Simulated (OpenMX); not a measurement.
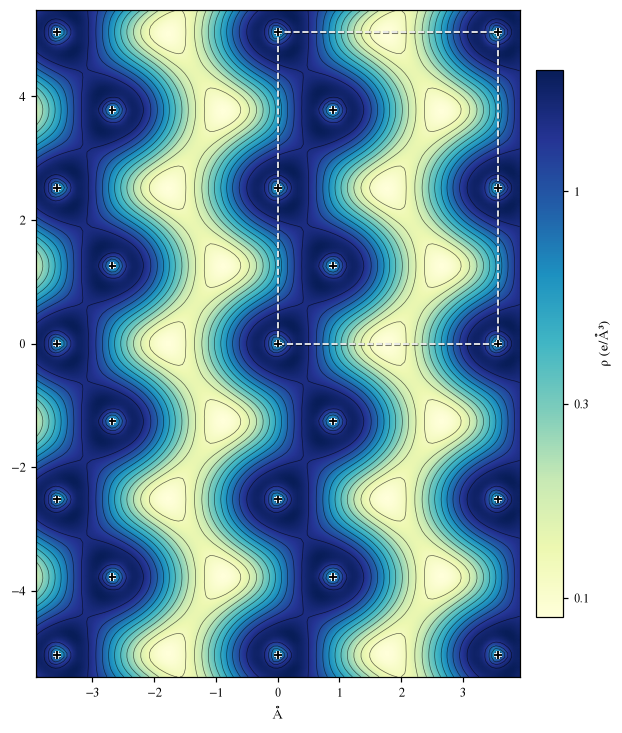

The valence charge density (pseudo) on a plane through atoms (crosses mark nuclei in the plane).

The calculation used Kohn-Sham DFT of a periodic cell, PBE, OpenMX 2013 PBE set (OpenMX).

Candidates:
A. AgAu (slab), a = 2.92 Å, b = 2.92 Å, c = 26.83 Å, α = 90.00°, β = 90.00°, γ = 120.00°. 
B. BaTiO3, a = 4.00 Å, b = 4.00 Å, c = 4.02 Å, α = 90.00°, β = 90.00°, γ = 90.00°. Space group P4mm; not relaxed (largest force 0.4 eV/Å); computed pressure about 4 GPa in this cell.
C. C, a = 3.57 Å, b = 3.57 Å, c = 3.57 Å, α = 90.00°, β = 90.00°, γ = 90.00°. Space group Fd-3m; computed pressure about 9 GPa in this cell.

Which candidate gave the map?

Answer. Candidate C: C on the (110) plane of the conventional cell, which holds C. C–C (1.54 Å): ρ is about 1.5 e/Å³ halfway.

Wall-clock times: PBE band structure (2 runs, 2 to 5 atoms), 44 s to 4.6 min each; PBE single point (6 atoms), 6.2 min. They ran on one thread of Arm Neoverse V1 or Arm Neoverse V2. Each time covers all that its run computed. The hosts were shared with other jobs.
